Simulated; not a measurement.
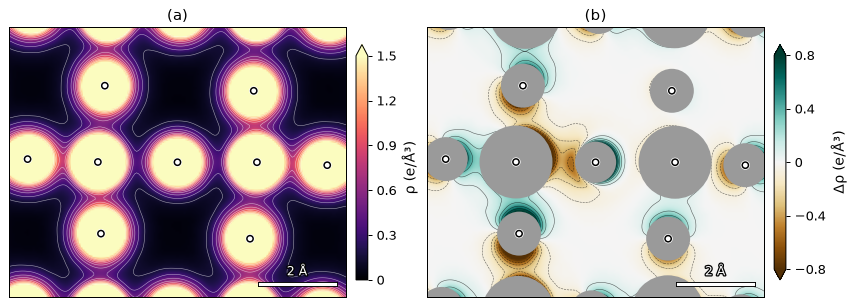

A point defect in BaTiO3, in a 40-site supercell (relaxed): (a) valence pseudo-density and (b) its difference from the perfect crystal, on a plane through the defect site (centre) and two of its neighbours; periodic copies of the defect may show near the edges. Circles mark nuclei; grey discs cover the cores in (b).

Host space group R3m; k mesh 3×3×3, Gaussian smearing of 0.05 eV; spin-polarised. Periodic copies of the defect are only 8.0 Å apart, so its states may overlap. The defect started at one place with small seeded moments; other sites and spin states weren't tried.

Computed with DFT PBE, scalar-relativistic, plane waves, PAW.

Question: Which defect is it: interstitial Li, F on an oxygen site or a barium vacancy?

Answer: F on an oxygen site: the site holds an atom whose density differs from that of its host twins. Counted by group (filled d shells left out), the cell holds 1 valence electron more than the perfect one, and no moment. The electron count is odd, yet no moment remains: both spins share partly filled bands (by smearing, or filled at some k-points only), which isn't shown to be the ground state.

Run times: 3 timed runs behind this (inputs of 40 atoms) took 5.2 s to 5.2 min of wall time each, on 4 threads of AMD EPYC 9R45 (Zen 5). Launch command: `dft run input.yaml --threads 4 --pin off --max-ram 10240MiB --backend cpu --events-out ev --progress --plain --runs-dir out`. The machines were shared, and the program was a development build.
